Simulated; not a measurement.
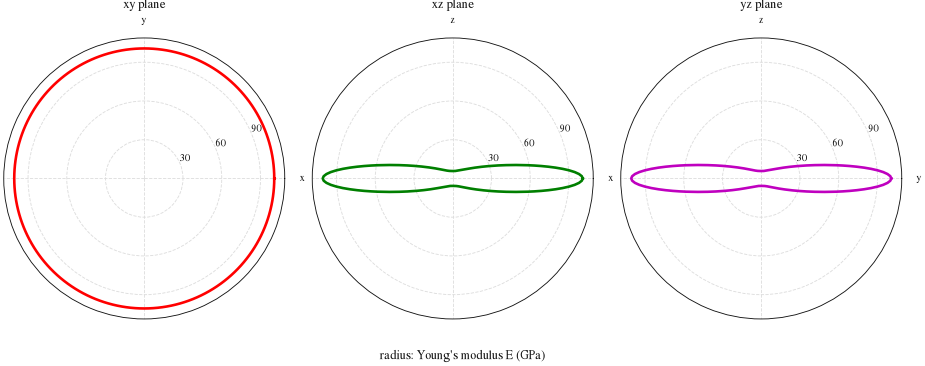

Plotted: Young's modulus as a function of direction in the xy, xz and yz planes.

Calculation: plane-wave DFT, no spin polarisation; elastic constants in Voigt order on the axes of the given cell. Level: PBEsol.

Question: For which of these solids was it computed?
A. ZrSeS, P3m1 (No. 156), 25.3 Å³/atom
B. MoS₂, R3m (No. 160), 17.7 Å³/atom
C. SnO, P4/nmm (No. 129), 17.8 Å³/atom

Answer: A, ZrSeS: E along x, y, z: 101, 101, 5.76 GPa. The others give: SnO, E along x, y, z: 19.1, 19.1, 26.2 GPa; MoS₂, E along x, y, z: 205, 205, 26.4 GPa.

Time and hardware: 3 timed runs behind this (PBEsol elastic-constant) took 2.1 to 2.6 min of wall time each, on 2 threads of various AMD EPYC and Arm Neoverse processors. Shared hosts; development build.
